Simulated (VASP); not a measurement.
# Single-point calculation of Rh (part 2 of 2)

Rh (P6₃/mmc, 4 atoms in the cell); Kohn-Sham DFT of a periodic cell, PBE, VASP PAW PBE potentials, recommended, no spin polarisation (VASP 6.6.1); cutoff 520 eV, 18×18×6 k-mesh, Gaussian smearing of 0.1 eV. The structure derives from a Materials Project entry. It belongs to a series of runs on one base structure; here: a random strain and shift of atoms, as far as a chosen symmetry allows.

Geometry of the input (Å; fractional positions):
```
2.8005  0.0000  0.0000
-1.4003  2.4253  0.0000
0.0000  0.0000  8.6257
Rh 0.0000  0.0000  0.0000
Rh 0.3333  0.6667  0.2500
Rh 0.0000  0.0000  0.5000
Rh 0.6667  0.3333  0.7500
```

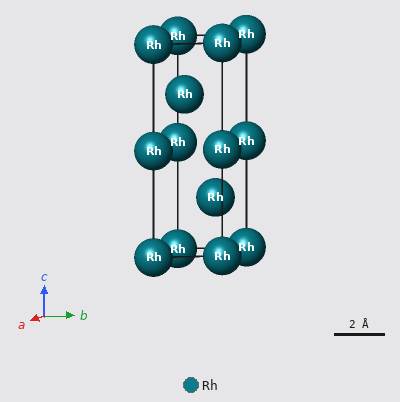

**Figure 1.** The input geometry (spheres-only view of the cell of the calculation, seen slightly off an axis).

Parts of OUTCAR, continued:
```
 val. band max:       10.8188037347   @ k =   0.3333   0.1111   0.1667
 cond. band min:      10.8229574274   @ k =   0.4444   0.1111   0.3333
 fundamental gap:      0.0041536927
 Fermi energy:        10.8189812792

 k-point     1 :       0.0000    0.0000    0.0000
  band No.  band energies     occupation
      1     -36.1560      2.00000
      2     -35.8253      2.00000
      3     -35.8237      2.00000
      4     -35.5920      2.00000
      5     -35.5920      2.00000
      6     -35.5500      2.00000
      7     -35.5500      2.00000
      8     -35.5158      2.00000
      9     -35.5158      2.00000
     10     -35.4812      2.00000
     11     -35.4734      2.00000
     12     -35.4734      2.00000
     13       3.2842      2.00000
     14       5.1706      2.00000
     15       5.1758      2.00000
     16       5.1979      2.00000
     17       7.7813      2.00000
     18       7.7813      2.00000
     19       7.8047      2.00000
     20       7.8047      2.00000
     21       8.0790      2.00000
     22       8.1244      2.00000
     23       8.3494      2.00000
     24       8.3494      2.00000
     25       8.4180      2.00000
     26       8.4461      2.00000
     27       8.4461      2.00000
     28       9.3268      2.00000
     29       9.3268      2.00000
     30       9.8248      2.00000
     31       9.8248      2.00000
     32      10.5181      1.99998
     33      10.5181      1.99998
     34      11.2791      0.00000
     35      11.2791      0.00000
     36      12.1757      0.00000
     37      19.6262      0.00000
     38      25.2059      0.00000

 k-point     2 :       0.0556   -0.0000    0.0000
  band No.  band energies     occupation
      1     -36.1500      2.00000
      2     -35.8284      2.00000
      3     -35.8262      2.00000
      4     -35.6028      2.00000
      5     -35.5960      2.00000
      6     -35.5567      2.00000
      7     -35.5527      2.00000
      8     -35.5229      2.00000
      9     -35.5186      2.00000
     10     -35.4850      2.00000
     11     -35.4844      2.00000
     12     -35.4749      2.00000
     13       3.3840      2.00000
     14       5.2469      2.00000
     15       5.2591      2.00000
     16       5.2875      2.00000
     17       7.6715      2.00000
     18       7.7309      2.00000
     19       7.8243      2.00000
     20       7.8649      2.00000
     21       7.9262      2.00000
     22       7.9912      2.00000
     23       8.1991      2.00000
     24       8.4170      2.00000
     25       8.5086      2.00000
     26       8.5586      2.00000
     27       8.5937      2.00000
     28       9.2062      2.00000
     29       9.2379      2.00000
     30       9.8860      2.00000
     31      10.0187      2.00000
     32      10.5109      1.99999
     33      10.5806      1.99925
     34      10.7021      1.90163
     35      11.2913      0.00000
     36      12.8885      0.00000
     37      19.6115      0.00000
     38      25.3200      0.00000

 k-point     3 :       0.1111   -0.0000    0.0000
  band No.  band energies     occupation
      1     -36.1327      2.00000
      2     -35.8388      2.00000
      3     -35.8347      2.00000
      4     -35.6332      2.00000
      5     -35.6072      2.00000
      6     -35.5757      2.00000
      7     -35.5605      2.00000
      8     -35.5425      2.00000
      9     -35.5264      2.00000
     10     -35.5174      2.00000
     11     -35.4935      2.00000
     12     -35.4792      2.00000
     13       3.6744      2.00000
     14       5.4390      2.00000
     15       5.5088      2.00000
     16       5.5353      2.00000
     17       7.3390      2.00000
     18       7.5934      2.00000
     19       7.6811      2.00000
     20       7.7360      2.00000
     21       7.9366      2.00000
     22       8.0090      2.00000
     23       8.0378      2.00000
     24       8.6141      2.00000
     25       8.6900      2.00000
     26       8.6940      2.00000
     27       8.7919      2.00000
     28       8.9735      2.00000
     29       9.0651      2.00000
     30       9.9062      2.00000
     31       9.9941      2.00000
     32      10.4898      2.00000
     33      10.4947      2.00000
     34      10.7723      1.49047
     35      11.3270      0.00000
     36      14.0009      0.00000
     37      19.5726      0.00000
     38      25.5904      0.00000

 k-point     4 :       0.1667    0.0000    0.0000
  band No.  band energies     occupation
      1     -36.1051      2.00000
      2     -35.8596      2.00000
      3     -35.8510      2.00000
      4     -35.6780      2.00000
      5     -35.6240      2.00000
      6     -35.6061      2.00000
      7     -35.5725      2.00000
      8     -35.5698      2.00000
      9     -35.5620      2.00000
     10     -35.5384      2.00000
     11     -35.5077      2.00000
     12     -35.4863      2.00000
     13       4.1254      2.00000
     14       5.6696      2.00000
     15       5.8513      2.00000
     16       5.8630      2.00000
     17       6.9981      2.00000
     18       7.3253      2.00000
     19       7.4358      2.00000
     20       7.5332      2.00000
     21       7.8898      2.00000
     22       8.0538      2.00000
     23       8.2987      2.00000
     24       8.6504      2.00000
     25       8.6979      2.00000
     26       8.9208      2.00000
     27       8.9307      2.00000
     28       8.9991      2.00000
     29       9.0614      2.00000
     30       9.4012      2.00000
     31      10.0962      2.00000
     32      10.4858      2.00000
     33      10.9260      0.13013
     34      11.0756      0.00028
     35      11.3819      0.00000
     36      15.2066      0.00000
     37      19.5256      0.00000
     38      25.5654      0.00000

 k-point     5 :       0.2222    0.0000    0.0000
  band No.  band energies     occupation
      1     -36.0696      2.00000
      2     -35.8930      2.00000
      3     -35.8760      2.00000
      4     -35.7312      2.00000
      5     -35.6546      2.00000
      6     -35.6441      2.00000
      7     -35.5990      2.00000
      8     -35.5981      2.00000
      9     -35.5871      2.00000
     10     -35.5530      2.00000
     11     -35.5256      2.00000
     12     -35.4953      2.00000
     13       4.6702      2.00000
     14       5.7857      2.00000
     15       5.9995      2.00000
     16       6.1575      2.00000
     17       6.8146      2.00000
     18       7.0413      2.00000
     19       7.3180      2.00000
     20       7.3813      2.00000
     21       8.0546      2.00000
     22       8.0643      2.00000
     23       8.2845      2.00000
     24       8.5998      2.00000
     25       8.6366      2.00000
     26       8.9370      2.00000
     27       9.1560      2.00000
     28       9.3055      2.00000
     29       9.4162      2.00000
     30       9.4396      2.00000
     31      10.2084      2.00000
     32      10.5126      1.99999
     33      11.3756      0.00000
     34      11.4425      0.00000
     35      11.4468      0.00000
     36      16.4538      0.00000
     37      19.4959      0.00000
     38      24.1938      0.00000

 [... the levels of 18 k-points are left out ...]

 k-point    24 :       0.3889    0.1111    0.0000
  band No.  band energies     occupation
      1     -36.0412      2.00000
      2     -36.0216      2.00000
      3     -35.8948      2.00000
      4     -35.8592      2.00000
      5     -35.8423      2.00000
      6     -35.7449      2.00000
      7     -35.7323      2.00000
      8     -35.6823      2.00000
      9     -35.6104      2.00000
     10     -35.6006      2.00000
     11     -35.5854      2.00000
     12     -35.5583      2.00000
     13       5.3029      2.00000
     14       5.3712      2.00000
     15       5.6055      2.00000
     16       6.4069      2.00000
     17       6.5914      2.00000
     18       6.7797      2.00000
     19       6.8458      2.00000
     20       7.4656      2.00000
     21       7.6809      2.00000
     22       7.7858      2.00000
     23       8.9107      2.00000
     24       9.0973      2.00000
     25       9.4472      2.00000
     26       9.9118      2.00000
     27      10.1442      2.00000
     28      10.8912      0.30698
     29      11.0309      0.00273
     30      11.1378      0.00001
     31      11.3621      0.00000
     32      11.4921      0.00000
     33      12.9361      0.00000
     34      14.1121      0.00000
     35      14.2394      0.00000
     36      16.7100      0.00000
     37      19.6118      0.00000
     38      19.6787      0.00000

 [... further k-points ...]

------------------------ aborting loop because EDIFF is reached ----------------------------------------

  FORCE on cell =-STRESS in cart. coord.  units (eV):
  Direction    XX          YY          ZZ          XY          YZ          ZX
  --------------------------------------------------------------------------------------
  -------------------------------------------------------------------------------------
  Total       -4.8500407     -4.8500407      0.6766912      0.0000000      0.0000000      0.0000000
  in kB     -132.6335627   -132.6335627     18.5054034      0.0000000      0.0000000      0.0000000
  external PRESSURE =     -82.2539073 kB  Pullay stress =       0.0000000 kB

 VOLUME and BASIS-vectors are now :
 -----------------------------------------------------------------------------
  energy-cutoff  :      520.00
  volume of cell :       58.59
      direct lattice vectors                 reciprocal lattice vectors
     2.800518024  0.000000000  0.000000000     0.357076795  0.206158384  0.000000000
    -1.400259012  2.425319752  0.000000000     0.000000000  0.412316767  0.000000000
     0.000000000  0.000000000  8.625715936     0.000000000  0.000000000  0.115932406

 POSITION                                       TOTAL-FORCE (eV/Angst)
 -----------------------------------------------------------------------------------
      0.00000      0.00000      0.00000        -0.000000     -0.000000      0.000000
     -0.00000      1.61688      2.15643         0.000000      0.000000     -0.000000
      0.00000      0.00000      4.31286        -0.000000     -0.000000      0.000000
      1.40026      0.80844      6.46929        -0.000000     -0.000000     -0.000000
 -----------------------------------------------------------------------------------
    total drift:                                0.000000      0.000000      0.000000

  FREE ENERGIE OF THE ION-ELECTRON SYSTEM (eV)
  ---------------------------------------------------
  free  energy   TOTEN  =       -28.8005048889 eV

  energy  without entropy=      -28.7687618454  energy(sigma->0) =      -28.78463337
```

CONTCAR:
```
Rh
   1.00000000000000
     2.8005180236000000    0.0000000000000000    0.0000000000000000
    -1.4002590118000000    2.4253197523000001    0.0000000000000000
     0.0000000000000000    0.0000000000000000    8.6257159362000007
  Rh
     4
Direct
     0.0000000000000000    0.0000000000000000    0.0000000000000000
     0.3333333300000021    0.6666666699999979    0.2500000000000000
     0.0000000000000000    0.0000000000000000    0.5000000000000000
     0.6666666699999979    0.3333333300000021    0.7500000000000000

  0.00000000E+00  0.00000000E+00  0.00000000E+00
  0.00000000E+00  0.00000000E+00  0.00000000E+00
  0.00000000E+00  0.00000000E+00  0.00000000E+00
  0.00000000E+00  0.00000000E+00  0.00000000E+00
```

The PBE single point behind this (4 atoms in its input) took 2.3 min on one MPI rank of Intel Xeon 6975P-C (Granite Rapids). Command: `mpirun -np 1 vasp_std > vasp.out`. The host was shared, so the time is rough.
